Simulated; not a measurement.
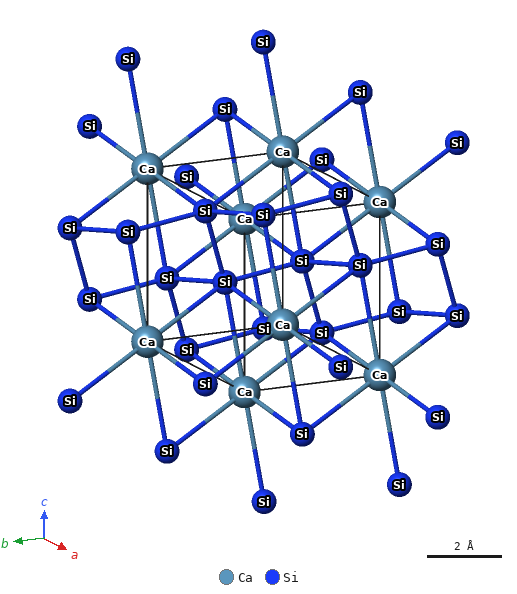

Shown here is a ball-and-stick view of the crystal, taken from a general direction. The parallelepiped is the conventional unit cell. Some neighbours outside the box are added. Cell: a = 3.794 Å, b = 3.794 Å, c = 5.437 Å, α = 90.00°, β = 90.00°, γ = 120.00°.

The solid is CaSi2. It belongs to space group P-3m1 (No. 164) and has a primitive hexagonal lattice. Content of the cell: 1 Ca, 2 Si (Z = 1). Each Ca atom is coordinated by six Si at about 3.1 Å. Each Si has three Ca and three Si in a distorted octahedral arrangement (about 3.1 Å to Ca, 2.4 Å to Si). With all bonds counted the structure is a three-dimensional framework. Leaving out the bonds to Ca, what remains is Si layers parallel to (001).

The model was built from a structure as deposited in the Crystallography Open Database. The cell was then strained or its atoms displaced on purpose. A calculation with the program used it as input.

The r2SCAN single point behind this (3 atoms in its input) took 7.6 s of wall time on one thread (processor not recorded). The command was `dft run input.yaml --threads 1 --pin off --max-ram 1331MiB --backend cpu --events-out ev --progress --plain --runs-dir out`. The program was a development build.
